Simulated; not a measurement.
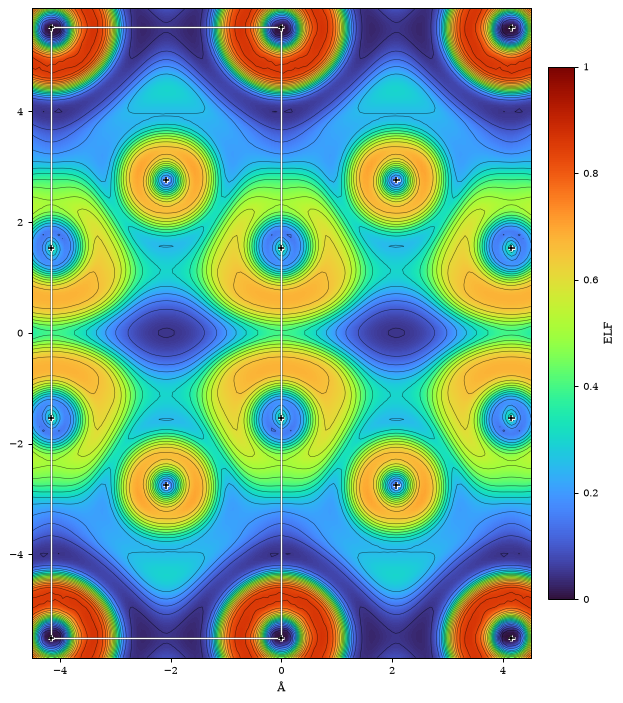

The electron localisation function on a plane through atoms (crosses mark nuclei in the plane).

These are results of DFT PBEsol, scalar-relativistic, plane waves, PAW, not measurements.

Candidates:
A. ZnPt, a = 2.84 Å, b = 2.84 Å, c = 3.47 Å, α = 90.00°, β = 90.00°, γ = 90.00°. Space group P4/mmm.
B. SnGe$_{7}$, a = 8.20 Å, b = 8.18 Å, c = 8.20 Å, α = 60.06°, β = 60.00°, γ = 60.06°. Space group Amm2; a generated structure, not necessarily the stable one.
C. SrAs$_{2}$Ru$_{2}$, a = 4.16 Å, b = 4.16 Å, c = 11.03 Å, α = 90.00°, β = 90.00°, γ = 90.00°. Space group I4/mmm; a structure from a database of computed crystals, not necessarily the ambient phase; computed without spin polarisation.

> Which system is this?

Candidate C: SrAs$_{2}$Ru$_{2}$ on the (100) plane of the conventional cell, which holds Sr, As and Ru. As–Ru (2.41 Å): the ELF is about 0.40 at the midpoint. Sr–Ru (3.45 Å): the ELF is about 0.15 at the midpoint; no localised pair shows between them.

Run times: 3 timed runs behind this (PBEsol cell relaxation; inputs of 2 to 16 atoms) took 42 s to 11 min of wall time each, on 1 to 4 threads of Arm Neoverse N1 or Arm Neoverse V2. The hosts were shared with other jobs. The program was a development build.
